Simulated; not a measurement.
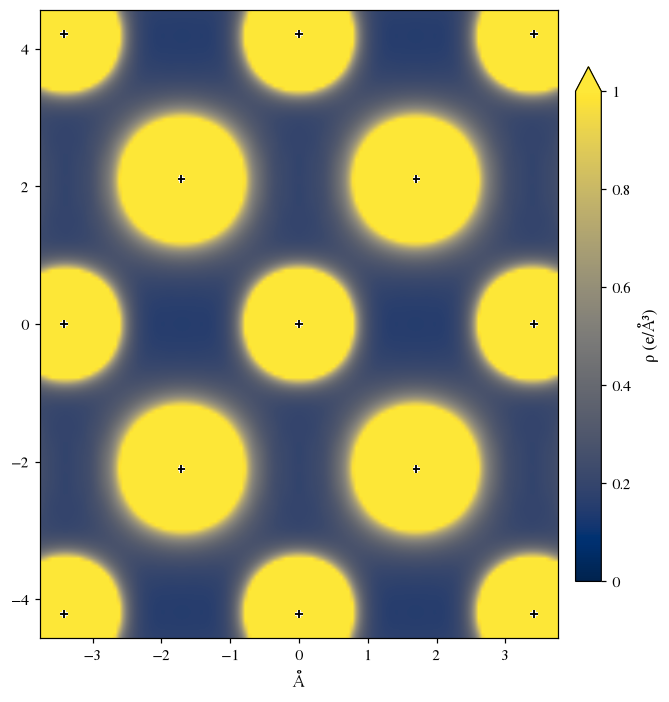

The valence charge density (pseudo) on a plane through atoms (crosses mark nuclei in the plane).

Theory: DFT r2SCAN, scalar-relativistic, plane waves, PAW.

Candidates:
A. TiRh, a = 2.98 Å, b = 2.98 Å, c = 3.42 Å, α = 90.00°, β = 90.00°, γ = 90.00°. Space group P4/mmm; changed on purpose from its base cell (volume × 1.03, shape and atoms relaxed); computed pressure about −6 GPa in this cell; computed without spin polarisation.
B. WS2, a = 3.18 Å, b = 3.18 Å, c = 13.06 Å, α = 90.00°, β = 90.00°, γ = 120.00°. Space group P6₃/mmc.

Which candidate gave the map?

Answer. Candidate A: TiRh on the (110) plane of the conventional cell, which holds Ti and Rh. Ti–Rh (2.71 Å): ρ at the midpoint is about 0.3 e/Å³.

Timing: of two timed runs behind this (inputs of 2 to 6 atoms), the shorter took 41 s of wall time and the longer 44 s, on 1 to 4 threads of Arm Neoverse V1. The hosts were shared, and the program was a development build.
